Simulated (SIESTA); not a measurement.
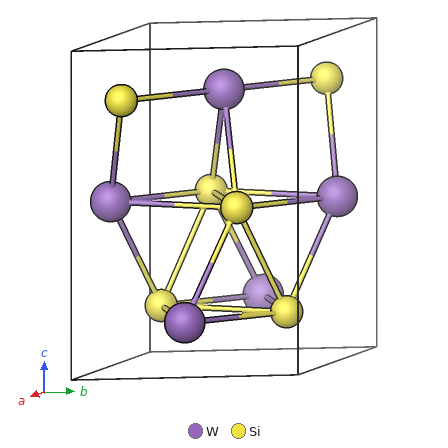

System: Si₂W, space group P6_222 (No. 180). The picture shows the conventional cell.

Starting cell:
```yaml
crystal:
  lattice:
    - [4.61685, 0.00000, 0.00000]
    - [-2.30843, 3.99831, 0.00000]
    - [0.00000, 0.00000, 6.65322]
  atoms:
    - { symbol: W, position: [0.50000, 0.00000, 0.50000] }
    - { symbol: W, position: [0.50000, 0.50000, 0.83333] }
    - { symbol: W, position: [0.00000, 0.50000, 0.16667] }
    - { symbol: Si, position: [0.32725, 0.16363, 0.16667] }
    - { symbol: Si, position: [0.83637, 0.16363, 0.83333] }
    - { symbol: Si, position: [0.16363, 0.32725, 0.50000] }
    - { symbol: Si, position: [0.67275, 0.83637, 0.16667] }
    - { symbol: Si, position: [0.16363, 0.83637, 0.83333] }
    - { symbol: Si, position: [0.83637, 0.67275, 0.50000] }
```

Calculation (SIESTA 5.4.2): DFT in numerical atomic orbitals with pseudopotentials, no spin polarisation; energies at scaled volumes of the given cell, shape and fractions fixed, counted from the fit's minimum, third-order Birch-Murnaghan fit. Level: PBEsol.

- k mesh: 5×5×3
- occupations: Fermi–Dirac
- smearing width: 0.05 eV
- potentials: PseudoDojo 0.4 standard, converted to PSML, two zetas on semicore shells
- program settings: basis DZP, mesh cutoff 800 Ry

Predict the energy and pressure against volume. The volume takes the values 12.83, 13.10, 13.37, 13.65, 13.92, 14.19, 14.46 Å³/atom.

A third-order Birch–Murnaghan fit gives V0 = 13.39 Å³/atom, B0 = 231 GPa and B′ = 4.4. The energy is 18.38 meV/atom at volume 12.83 Å³/atom and 54.27 meV/atom at 14.46 Å³/atom; the lowest computed point is at volume 13.37 Å³/atom (0.02 meV/atom). The pressure falls from 10.90 GPa at volume 12.83 Å³/atom to −15.06 GPa at 14.46 Å³/atom, and changes sign near 13.39 Å³/atom.

```
volume (Å³/atom)  energy (meV/atom)  pressure (GPa)
           12.83              18.38           10.90
           13.10               4.69            5.29
           13.37               0.02            0.32
           13.65               3.42           -4.20
           13.92              14.13           -8.26
           14.19              31.31          -11.83
           14.46              54.27          -15.06
```

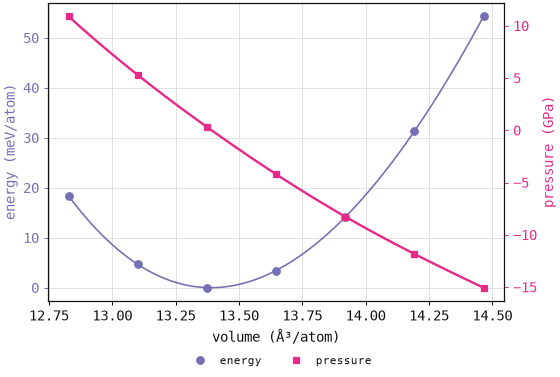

Note: mulliken charges mean little with such far-reaching orbitals; short basis over semicore shells; the atomic fractions, and in a volume scan the shape, are frozen while scaling, which makes layered, chain and framework solids too stiff.

Time and hardware: the PBEsol equation of state behind this (9 atoms in its input) took 31 min on one thread of Arm Neoverse V2. The host was shared with other jobs, which can slow a run.
